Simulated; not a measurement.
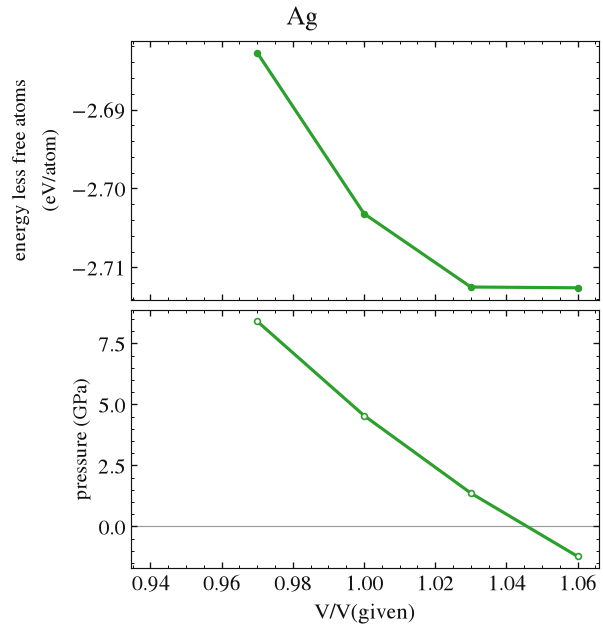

Plotted: energy less free atoms and pressure against V/V(given) for Ag, space group Fm-3m (No. 225).

Structure:
```xyz
1
Lattice="0.0000 2.0431 2.0431 2.0431 0.0000 2.0431 2.0431 2.0431 0.0000" Properties=species:S:1:pos:R:3 pbc="T T T"
Ag    0.0000    0.0000    0.0000
```

Computed with an electronic-structure code: periodic Kohn-Sham DFT of a crystal at fixed atoms, scaled to the stated factor times the given cell; pressure positive in compression, energy less spherical unpolarised free atoms. Level: PBE.

method all-electron LAPW; relativity scalar; k mesh 15×15×15; occupations Fermi–Dirac; smearing width 0.05 eV; basis error target 1 (meV/atom); nucleus Gaussian.

V(given) is 17.06 Å³/atom.

The point at V/V(given) 0.941 is left out of the plot. What does the calculation give there?

```csv
V/V(given),energy less free atoms (eV/atom),pressure (GPa)
0.941,-2.6494,13.0
```

Run times: 5 timed runs behind this took 7.2 to 9.8 s of wall time each (median 7.6 s), on one thread (processor not recorded). The program was a development build.
